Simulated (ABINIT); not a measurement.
## Phonon calculation of AlIr (part 1 of 2)

The run: phonon calculation of AlIr (Pm-3m, 2 atoms in the cell). Method and program: Kohn-Sham DFT of a periodic cell, LDA, PseudoDojo NC SR LDA v0.4.1 standard, no spin polarisation (ABINIT 10.8.3).

The structure derives from a Materials Project entry.

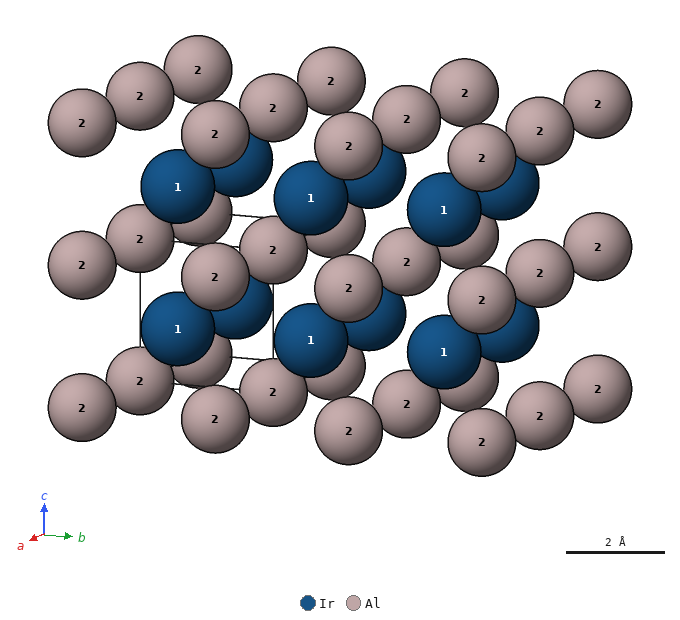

The structure as given in the input (spheres-only view of the cell of the calculation, repeated 2 × 3 × 2, seen slightly off an axis; atoms are numbered from 1 in the order of the input).

Input file
```
# Datasets
ndtset 2

# Pseudopotentials
pp_dirpath "./"
pseudos "Ir.upf, Al.upf"

# Structure
acell 2.99455485 2.99455485 2.99455485 Angstrom
rprim
     1.0000000000     0.0000000000     0.0000000000
     0.0000000000     1.0000000000     0.0000000000
     0.0000000000     0.0000000000     1.0000000000
ntypat 2
znucl 77 13
natom 2
typat 1 2
xred
            1/2            1/2            1/2
            0.0            0.0            0.0

# Plane-wave basis
ecut 707.496042 eV

# k points
ngkpt 12 12 12
nshiftk 1
shiftk 0.0 0.0 0.0

# Exchange and correlation
ixc 7

# Bands and occupations
nband 18
occopt 3
tsmear 0.1 eV

# SCF cycle
nstep 80

# Output
prteig 0
prtebands 0
prtwf 0
prtden 0
prtpot 0

# Dataset 1: ground state
kptopt1 1
tolvrs1 1.0e-15
prtwf1 1
tolwfr1 1.0e-14
nbdbuf1 4
nline1 6

# Dataset 2: response at q = 0 to atomic displacements
rfphon2 1
rfatpol2 1 2
rfdir2 1 1 1
getwfk2 1
kptopt2 2
nqpt2 1
qpt2 0.0 0.0 0.0
tolvrs2 1.0e-9
```

File mrgddb.in
```
merged_DDB
AlIr
2
runo_DS1_DDB
runo_DS2_DDB
```

File anaddb.abi
```
ddb_filepath "merged_DDB"
output_file "anaddb.abo"
outdata_prefix "ana"
asr 1
chneut 0
dipdip 0
dieflag 0
enunit 0
eivec 1
nph1l 1
qph1l 0.0 0.0 0.0 1.0
```

Hardware: 1 thread of Intel Xeon @ 2.50GHz (Skylake/Cascade Lake), 189 GiB of memory available, shared host.

Run as:
```bash
abinit run.abi > log 2>&1
mrgddb < mrgddb.in > mrgddb.log 2>&1
anaddb anaddb.abi > anaddb.log 2>&1
```

Log
```
.Version 10.8.3 of ABINIT
 DATASET    1 : space group Pm -3 m (#221); Bravais cP (primitive cubic)
================================================================================
 Values of the parameters that define the memory need for DATASET  1.
     intxc =       0    ionmov =       0      iscf =       7    lmnmax =       8
     lnmax =       8     mgfft =      27  mpssoang =       4    mqgrid =    3001
     natom =       2  nloc_mem =       1    nspden =       1   nspinor =       1
    nsppol =       1      nsym =      48    n1xccc =    2501    ntypat =       2
    occopt =       3   xclevel =       1
       mpw =        1177          nfft =       19683          nkpt =          84
================================================================================
================================================================================

 DATASET    2 : space group Pm -3 m (#221); Bravais cP (primitive cubic)
================================================================================
 Values of the parameters that define the memory need for DATASET  2 (RF).
     intxc =       0      iscf =       7    lmnmax =       8     lnmax =       8
     mgfft =      27  mpssoang =       4    mqgrid =    3001     natom =       2
  nloc_mem =       1    nspden =       1   nspinor =       1    nsppol =       1
      nsym =      48    n1xccc =    2501    ntypat =       2    occopt =       3
   xclevel =       1
      nfft =       19683          nkpt =         868
================================================================================
================================================================================

--------------------------------------------------------------------------------
------------- Echo of variables that govern the present computation ------------
--------------------------------------------------------------------------------
 -outvars: echo values of preprocessed input variables --------
            acell      5.6588885355E+00  5.6588885355E+00  5.6588885355E+00 Bohr
              amu      1.92220000E+02  2.69815390E+01
             ecut      2.60000000E+01 Hartree
           getwfk1          0
           getwfk2          1
                       outvar_i_n : Printing only first  50 k-points.
              ixc           7
           jdtset        1    2
                       outvar_i_n : Printing only first  50 k-points.
           kptopt1          1
           kptopt2          2
         kptrlatt       12    0    0      0   12    0      0    0   12
          kptrlen      6.79066624E+01
            natom           2
            nband1         18
            nband2         18
           nbdbuf1          4
           nbdbuf2          2
           ndtset           2
            ngfft          27      27      27
             nkpt1         84
             nkpt2        868
            nline1          6
            nline2          4
             nqpt1          0
             nqpt2          1
            nstep          80
             nsym          48
           ntypat           2
                       prtocc : prtvol=0, do not print more k-points.
                       prtocc : prtvol=0, do not print more k-points.
           occopt           3
        optdriver1          0
        optdriver2          1
           prtden           0
        prtebands           0
           prteig           0
            prtwf1          1
            prtwf2          0
           rfphon1          0
           rfphon2          1
          spgroup         221
           tolvrs1     1.00000000E-15
           tolvrs2     1.00000000E-09
           tolwfr1     1.00000000E-14
           tolwfr2     0.00000000E+00
           tsmear      3.67493222E-03 Hartree
            typat      1  2
                       outvars : Printing only first  50 k-points.
           xangst      1.4972774250E+00  1.4972774250E+00  1.4972774250E+00
                       0.0000000000E+00  0.0000000000E+00  0.0000000000E+00
            xcart      2.8294442678E+00  2.8294442678E+00  2.8294442678E+00
                       0.0000000000E+00  0.0000000000E+00  0.0000000000E+00
             xred      5.0000000000E-01  5.0000000000E-01  5.0000000000E-01
                       0.0000000000E+00  0.0000000000E+00  0.0000000000E+00
            znucl       77.00000   13.00000

================================================================================

 chkinp: Checking input parameters for consistency, jdtset=   1.

 chkinp: Checking input parameters for consistency, jdtset=   2.

================================================================================
== DATASET  1 ==================================================================

--- !DatasetInfo
iteration_state: {dtset: 1, }
dimensions: {natom: 2, nkpt: 84, mband: 18, nsppol: 1, nspinor: 1, nspden: 1, mpw: 1177, }
cutoff_energies: {ecut:  26.0, pawecutdg:  -1.0, }
electrons: {nelect:   2.00000000E+01, charge:   0.00000000E+00, occopt:   3.00000000E+00, tsmear:   3.67493222E-03, }
meta: {optdriver: 0, ionmov: 0, optcell: 0, iscf: 7, paral_kgb: 0, }
...

 Exchange-correlation functional for the present dataset will be:
  LDA: Perdew-Wang 92 LSD fit to Ceperley-Alder data - ixc=7
  J.P.Perdew and Y.Wang, PRB 45, 13244 (1992)

 Real(R)+Recip(G) space primitive vectors, cartesian coordinates (Bohr,Bohr^-1):
 R(1)=  5.6588885  0.0000000  0.0000000  G(1)=  0.1767131  0.0000000  0.0000000
 R(2)=  0.0000000  5.6588885  0.0000000  G(2)=  0.0000000  0.1767131  0.0000000
 R(3)=  0.0000000  0.0000000  5.6588885  G(3)=  0.0000000  0.0000000  0.1767131
 Unit cell volume ucvol=  1.8121470E+02 bohr^3
 Angles (23,13,12)=  9.00000000E+01  9.00000000E+01  9.00000000E+01 degrees

 getcut: wavevector=  0.0000  0.0000  0.0000  ngfft=  27  27  27
         ecut(hartree)=     26.000   => boxcut(ratio)=   2.00166

--- Pseudopotential description ------------------------------------------------
- pspini: atom type   1  psp file is ./Ir.upf
  77.00000  17.00000  180309                  znucl, zion, pspdat
12 -1012 3 -1 1296                            pspcod,pspxc,lmax,lloc,mmax
     nproj     2     2     2     2

- pspini: atom type   2  psp file is ./Al.upf
  13.00000   3.00000  180309                  znucl, zion, pspdat
12 -1012 2 -1 1854                            pspcod,pspxc,lmax,lloc,mmax
     nproj     2     2     2     0

   5.62738542E+02                                ecore*ucvol(ha*bohr**3)
--------------------------------------------------------------------------------

================================================================================

--- !BeginCycle
iteration_state: {dtset: 1, }
solver: {iscf: 7, nstep: 80, nline: 6, wfoptalg: 0, }
tolerances: {tolwfr: 1.00E-14, tolvrs: 1.00E-15, }
...

     iter   Etot(hartree)      deltaE(h)  residm     vres2
 ETOT  1  -117.35453090609    -1.174E+02 8.779E-02 5.909E+00
 ETOT  2  -117.39315890832    -3.863E-02 2.505E-06 1.672E+00
 ETOT  3  -117.39322252475    -6.362E-05 3.585E-05 1.298E+00
 ETOT  4  -117.39383035533    -6.078E-04 8.096E-06 3.788E-03
 ETOT  5  -117.39383149527    -1.140E-06 5.375E-08 1.833E-04
 ETOT  6  -117.39383157853    -8.325E-08 1.102E-09 7.429E-07
 ETOT  7  -117.39383157889    -3.694E-10 5.480E-12 5.107E-10
 ETOT  8  -117.39383157889     4.405E-13 9.998E-15 3.256E-11
 ETOT  9  -117.39383157889     3.268E-12 9.995E-15 5.735E-14
 ETOT 10  -117.39383157889    -2.416E-13 9.986E-15 1.216E-15
 ETOT 11  -117.39383157890    -4.519E-12 9.942E-15 5.001E-17

 At SCF step   11  max residual=  9.94E-15 < tolwfr=  1.00E-14 AND vres2   =  5.00E-17 < tolvrs=  1.00E-15 =>converged.

 Cartesian components of stress tensor (hartree/bohr^3)
  sigma(1 1)=  2.81647299E-04  sigma(3 2)=  0.00000000E+00
  sigma(2 2)=  2.81647299E-04  sigma(3 1)=  0.00000000E+00
  sigma(3 3)=  2.81647299E-04  sigma(2 1)=  0.00000000E+00

--- !ResultsGS
iteration_state: {dtset: 1, }
comment   : Summary of ground state results
lattice_vectors:
- [  5.6588885,   0.0000000,   0.0000000, ]
- [  0.0000000,   5.6588885,   0.0000000, ]
- [  0.0000000,   0.0000000,   5.6588885, ]
lattice_lengths: [   5.65889,    5.65889,    5.65889, ]
lattice_angles: [ 90.000,  90.000,  90.000, ] # degrees, (23, 13, 12)
lattice_volume:   1.8121470E+02
convergence: {deltae: -4.519E-12, res2:  5.001E-17, residm:  9.942E-15, diffor: null, }
etotal    :  -1.17393832E+02
entropy   :   0.00000000E+00
fermie    :   5.29733302E-01
cartesian_stress_tensor: # hartree/bohr^3
- [  2.81647299E-04,   0.00000000E+00,   0.00000000E+00, ]
- [  0.00000000E+00,   2.81647299E-04,   0.00000000E+00, ]
- [  0.00000000E+00,   0.00000000E+00,   2.81647299E-04, ]
pressure_GPa:  -8.2863E+00
xred      :
- [  5.0000E-01,   5.0000E-01,   5.0000E-01, Ir]
- [  0.0000E+00,   0.0000E+00,   0.0000E+00, Al]
cartesian_forces: # hartree/bohr
- [ -0.00000000E+00,  -0.00000000E+00,  -0.00000000E+00, ]
- [ -0.00000000E+00,  -0.00000000E+00,  -0.00000000E+00, ]
force_length_stats: {min:   0.00000000E+00, max:   0.00000000E+00, mean:   0.00000000E+00, }
...

 Integrated electronic density in atomic spheres:
 ------------------------------------------------
 Atom  Sphere_radius  Integrated_density
    1        2.00000         13.46964043
    2        2.00000          1.02685538
================================================================================

 ----iterations are completed or convergence reached----

 Mean square residual over all n,k,spin=   53.403E-16; max=  99.423E-16
 reduced coordinates (array xred) for    2 atoms
       0.500000000000      0.500000000000      0.500000000000
       0.000000000000      0.000000000000      0.000000000000
 rms dE/dt=  0.0000E+00; max dE/dt=  0.0000E+00; dE/dt below (all hartree)
    1       0.000000000000      0.000000000000      0.000000000000
    2       0.000000000000      0.000000000000      0.000000000000

 cartesian coordinates (angstrom) at end:
    1      1.49727742500000     1.49727742500000     1.49727742500000
    2      0.00000000000000     0.00000000000000     0.00000000000000

 cartesian forces (hartree/bohr) at end:
    1     -0.00000000000000    -0.00000000000000    -0.00000000000000
    2     -0.00000000000000    -0.00000000000000    -0.00000000000000
 frms,max,avg= 0.0000000E+00 0.0000000E+00   0.000E+00  0.000E+00  0.000E+00 h/b

 cartesian forces (eV/Angstrom) at end:
    1     -0.00000000000000    -0.00000000000000    -0.00000000000000
    2     -0.00000000000000    -0.00000000000000    -0.00000000000000
 frms,max,avg= 0.0000000E+00 0.0000000E+00   0.000E+00  0.000E+00  0.000E+00 e/A
 length scales=  5.658888535509  5.658888535509  5.658888535509 bohr
              =  2.994554850000  2.994554850000  2.994554850000 angstroms
 Fermi (or HOMO) energy (hartree) =   0.52973   Average Vxc (hartree)=  -0.48424
 Eigenvalues (hartree) for nkpt=  84  k points:
 kpt#   1, nband= 18, wtk=  0.00058, kpt=  0.0000  0.0000  0.0000 (reduced coord)
  -2.88334   -1.29218   -1.29218   -1.29218    0.08005    0.31623    0.31623    0.46536
   0.46536    0.46536    0.68462    0.68462    0.68462    0.89598    0.89598    0.94639
   1.19138    1.19138
      occupation numbers for kpt#   1
   2.00000    2.00000    2.00000    2.00000    2.00000    2.00000    2.00000    2.00000
   2.00000    2.00000    0.00000    0.00000    0.00000    0.00000    0.00000    0.00000
   0.00000    0.00000
 prteigrs : prtvol=0 or 1, do not print more k-points.
```
